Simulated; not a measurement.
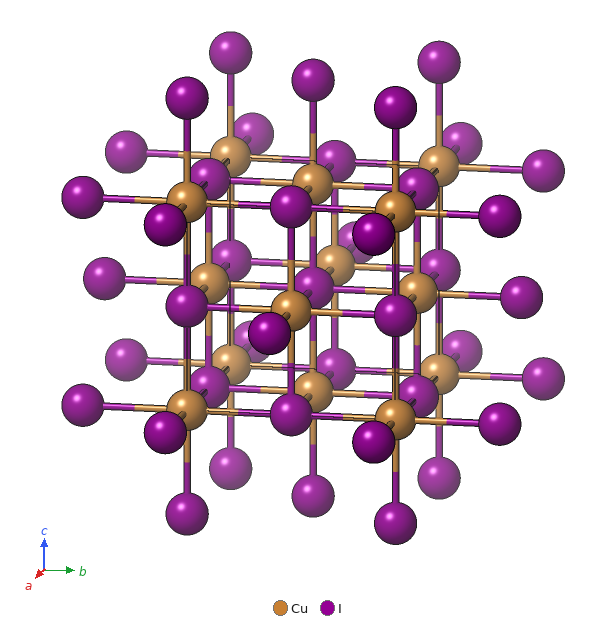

View slightly off an axis, drawn as a ball-and-stick model. The wireframe shows the conventional unit cell. Some atoms of the next cells are drawn as well.

Connected in the drawing: Cu–I up to 3.52 Å (cut-off distances).

The composition is CuI.

Q: Identify the structure type.

A: Rock salt (NaCl type).

Q: What are the neighbours of Cu?

A: Each Cu has six I in an octahedral arrangement.

Q: Give the coordination environment of I.

A: Each I has six Cu in an octahedral arrangement.

Origin of the cell: a structure listed in the Materials Project. Earlier steps of the study may have refined or changed the cell and positions. An electronic-structure calculation with the program was run on it.

Timing: the PBE single point behind this (2 atoms in its input) needed 3.9 s (wall time) on one thread (processor not recorded). The program was a development build.
